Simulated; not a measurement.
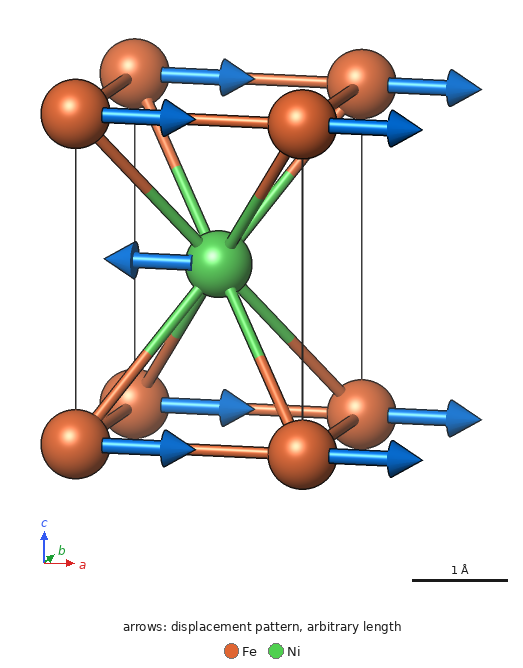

Normal modes of solid FeNi, at the zone centre. The optical levels lie at 214 (×2), 301 cm⁻¹. One mode is drawn. Displacements are drawn as blue arrows; their common scale and sign are arbitrary. The picture is a ball-and-stick view of the cell of the calculation, seen slightly off an axis.

The calculation used DFT PBEsol, scalar-relativistic, plane waves, PAW. Set-up: plane-wave cutoff 420 eV; k-point mesh 16 × 16 × 12; occupations gaussian; smearing width 0.2 eV; collinear spin.

The frequencies depend somewhat on the k-mesh and the smearing.

Which of these frequencies is the drawn mode's?

Answer. The level at 214 cm⁻¹. This is the E_u mode (doubly degenerate; one member of the set is drawn), the lowest optical level, infrared-active by symmetry. The Fe sublattice moves against the Ni sublattice, along a; the kinetic energy is shared as Fe 51 %, Ni 49 %. In this calculation the crystal has no gap, so free carriers would screen its infrared response.

A run of the PBEsol phonon calculation behind this took 3.6 min of wall time on one thread of Arm Neoverse V2, with a peak memory of 1.7 GiB. The host was shared, so the time is rough. The program was a development build.
